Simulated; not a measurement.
System: rocksalt AgCl, space group Fm-3m, 2 atoms in the primitive cell, relaxed with r2SCAN.

```
Ag Cl
1.0
     0.00000    2.77317    2.77317
     2.77317    0.00000    2.77317
     2.77317    2.77317    0.00000
Ag Cl
1 1
Direct
  0.00000 0.00000 0.00000
  0.50000 0.50000 0.50000
```

PBE, built-in PAW set, no spin polarisation, no spin-orbit coupling, 8×8×8 k mesh, 420 eV cutoff, Fermi-Dirac smearing of 0.02 eV.

What will the band structure and density of states look like? The path is Γ–X–U|K–Γ–L–W–X.

The bands leave a gap. The gap along this path is 0.91 eV and indirect, from the valence-band top at L to the conduction-band bottom at Γ; the smallest direct gap is 3.01 eV, between K and Γ. Two bands meet at the valence-band top at L: it is doubly degenerate (spin aside). Within the window shown, the tallest peak of the filled states lies 2.0 eV under the valence-band top, at about 8.3 states per eV and cell.

LDA, GGA and most meta-GGA functionals understate gaps.

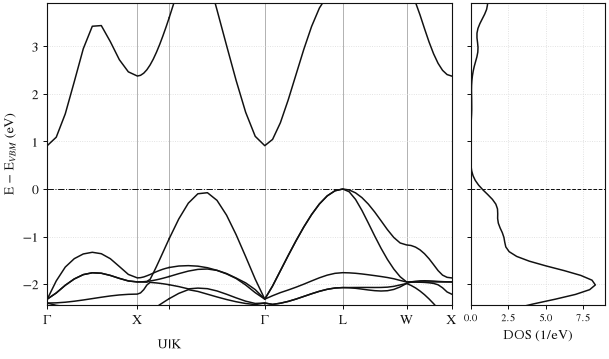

Band structure and density of states. Energies are counted from the top of the valence band. The DOS curve is built from the levels of the k mesh with Gaussians 0.55 eV wide, which also blur the band edges; ripples of that width can come from the mesh.

Time and hardware: the PBE band structure behind this (2 atoms in its input) needed 0.77 s on 2 threads (processor not recorded). The command was `dft run input.yaml --threads 2 --pin off --max-ram 2211MiB --backend cpu --events-out ev --progress --plain --runs-dir out`. The program was a development build.
